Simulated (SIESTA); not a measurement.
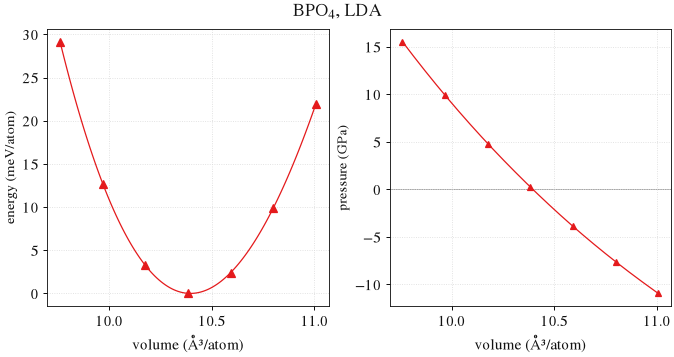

Plotted: energy and pressure against volume for BPO₄, space group I-4 (No. 82).

The given structure:
```cif
data_structure
_symmetry_space_group_name_H-M 'P 1'
_symmetry_Int_Tables_number 1
_cell_length_a 4.5172
_cell_length_b 4.5172
_cell_length_c 4.5172
_cell_angle_alpha 122.695
_cell_angle_beta 122.695
_cell_angle_gamma 85.392
_cell_volume 62.30
loop_
_atom_site_label
_atom_site_type_symbol
_atom_site_fract_x
_atom_site_fract_y
_atom_site_fract_z
_atom_site_occupancy
P1 P 0.00000 0.00000 0.00000 1
O1 O 0.00700 0.60900 0.87800 1
O2 O 0.87100 0.99300 0.60200 1
O3 O 0.73100 0.12900 0.12200 1
O4 O 0.39100 0.26900 0.39800 1
B1 B 0.75000 0.25000 0.50000 1
```

Method: DFT in numerical atomic orbitals with pseudopotentials, no spin polarisation; energies at scaled volumes of the given cell, shape and fractions fixed, counted from the fit's minimum, third-order Birch-Murnaghan fit (SIESTA 5.4.2). Level: LDA.

```csv
setting,value
k mesh,7×7×7
occupations,Fermi–Dirac
smearing width,0.05 eV
potentials,"PseudoDojo 0.4 standard, converted to PSML, two zetas on semicore shells"
program settings,"basis DZP, mesh cutoff 800 Ry"
```

Give the values behind the plot as a table.

```tsv
volume (Å³/atom)	energy (meV/atom)	pressure (GPa)
9.76	29.11	15.53
9.97	12.70	9.89
10.18	3.24	4.82
10.38	0.00	0.25
10.59	2.41	-3.89
10.80	9.90	-7.60
11.01	21.96	-10.94
```

Limits of the calculation: mulliken charges of long orbitals; the atomic fractions, and in a volume scan the shape, are frozen while scaling, which makes layered, chain and framework solids too stiff.

The LDA equation of state behind this (6 atoms in its input) took 7.5 min of wall time on one thread of Arm Neoverse V2. The host was shared with other jobs, which can slow a run.
